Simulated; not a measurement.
```
In H O
1.0
     3.27000    0.00000    0.00000
     0.00000    4.56000    0.00000
     0.00000    0.00000    5.26000
In H O
2 2 4
Direct
  0.00000 0.73562 0.00000
  0.50000 0.26438 0.50000
  0.00000 0.78700 0.48000
  0.50000 0.21300 0.98000
  0.00000 0.98200 0.36400
  0.50000 0.01800 0.86400
  0.00000 0.52200 0.63800
  0.50000 0.47800 0.13800
```

Space group Pmn2_1; not relaxed (largest force 0.8 eV/Å); the calculation finds a residual pressure of about 8 GPa at this fixed cell.

Method: DFT PBE, scalar-relativistic, plane waves, PAW.

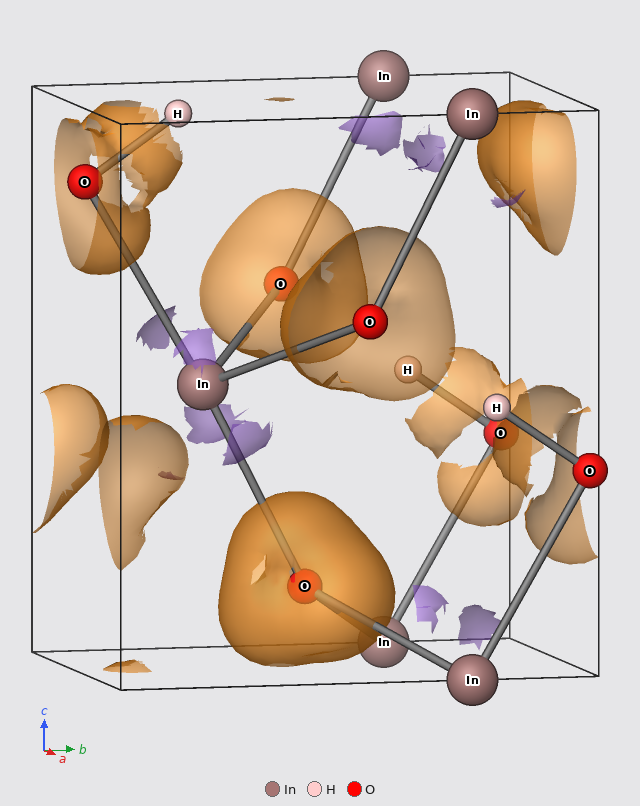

InHO$_{2}$. Density of the crystal less the sum of free-atom densities: orange surfaces at +0.1 and purple ones at −0.1 e/Å³, in the conventional cell seen slightly off an axis (the regions close to the nuclei are left out). Cores are masked to 0.9 Å (In), 0.4 Å (H) and 0.6 Å (O).

Core electrons are frozen (PAW), so the fields are smoothed inside the atomic spheres.

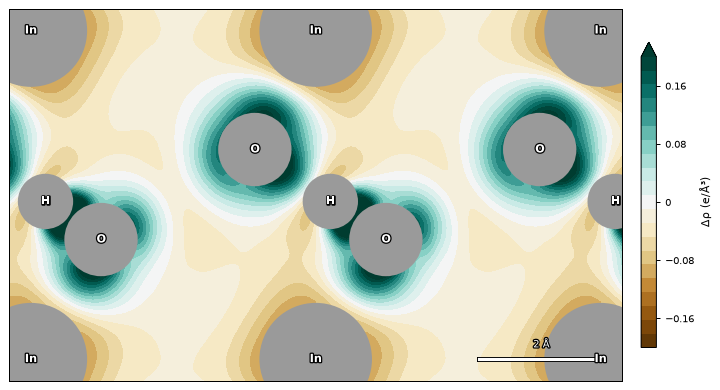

Second picture: a map on the (100) plane of the conventional cell, with grey discs over the atomic cores.

Read the map: where is density gained and where lost?

H–O (1.08 Å): Δρ is +0.44 e/Å³ at the midpoint (inside or at the edge of a masked core, so read it with care). In–O (2.14 Å): Δρ is +0.013 e/Å³ at the midpoint (close to a masked core, so read it with care). In–In (3.27 Å): Δρ is −0.02 e/Å³ at the midpoint (this contact isn't in the plane drawn). Over the whole cell, outside the masked cores, the largest gain lies at the edge of the masked cores of H and O, and the largest loss lies at the edge of the masked core of In. In all about 0.25 e an atom is rearranged against the free atoms. Bader charges: In +1.89, H +0.60 and O −1.24 e.

The run behind this (8 atoms in its input) took 1.7 min of wall time on one thread of Arm Neoverse V2, with a peak memory of 0.46 GiB. The command was `dft run input.yaml --threads 1 --pin off --max-ram 3072MiB --backend cpu --events-out ev --progress --plain --runs-dir out`. The host was shared, and the program was a development build.
